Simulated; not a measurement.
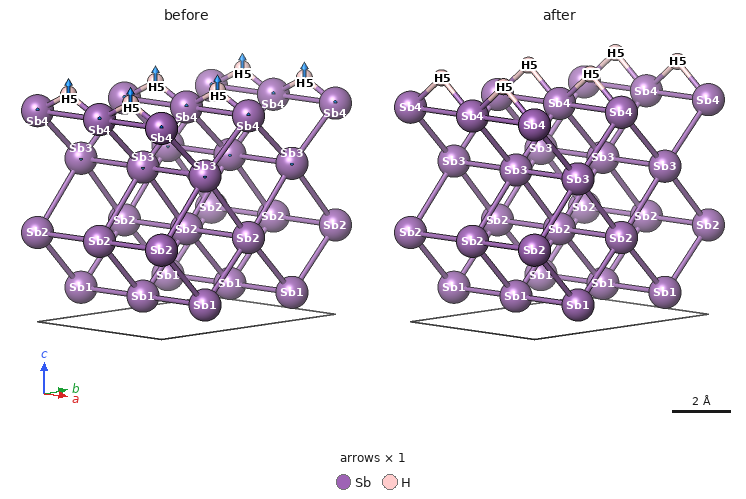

The structure of a slab of composition Sb₄H (cut from the Pm-3m phase) before (left) and after (right) a constrained relaxation, at one scale. The blue arrows give the displacements, at their true length.

A ball-and-stick model of the 2 × 2 repeat of the cell, outlined in the plane, without the vacuum, seen from a free direction.

Case: H put at a bridge Sb-Sb site. The slab is the (1 1 0) face of Sb with H on it. 2 atoms are held fixed.

These are results of an electronic-structure code, DFT PBEsol, scalar-relativistic, plane waves, PAW, not measurements.

Input
```yaml
crystal:
  lattice:
    - [3.0617437794, 0.0, 0.0]
    - [0.0, 4.3299595773, 0.0]
    - [0.0, 0.0, 25.494939366]
  atoms:
    - { symbol: Sb, position: [0.0, 0.5, 0.3333994986] }
    - { symbol: Sb, position: [0.0, 0.0, 0.4183175192] }
    - { symbol: Sb, position: [0.0, 0.5, 0.5127236439] }
    - { symbol: Sb, position: [0.0, 0.0, 0.5876401211] }
    - { symbol: H, position: [0.5, 0.0, 0.6166654892] }
basis:
  ecutwfc: 420
kpoints:
  mp_grid: { grid: [9, 7, 1] }
hamiltonian:
  xc: pbesol
scf:
  occupations: { method: gaussian, width: 0.1 }
output:
  forces: true
  eigenvalues: true
relax:
  adjacent_minimum: "off"
  f_tol: 0.03
  max_steps: 70
  constraints: [{ sites: [0, 1] }]
efield:
  axis: 3
  dipole_correction: true
```

> Describe what moved and what it gained.

The atom that moves furthest is H5 (0.58 Å along the normal (+c)). Largest moves by element: H 0.58 Å, Sb 0.12 Å. The cell stays as it was. Among the contacts that change: Sb4–H5 1.700 → 1.944 Å, Sb3–Sb4 2.887 → 3.041 Å, Sb2–Sb3 3.237 → 3.162 Å. Among the angles between lasting bonds that change: H5–Sb4–H5 128.4° → 103.9°, Sb4–H5–Sb4 128.4° → 103.9°, Sb4–Sb4–H5 154.2° → 142.0°. The energy falls by 0.557 eV per cell of the calculation in 3 accepted moves (4 points after the start). Largest force component left free by the constraints: 2.1 eV/Å at the start, 0.015 eV/Å at the end. 1 step only repeated the SCF at the same geometry. The run took of the order of 110 core-seconds on a shared host.

Limits of the set-up: the periodic images lie only 3.1 Å apart, so the values are limited by the cell's size.
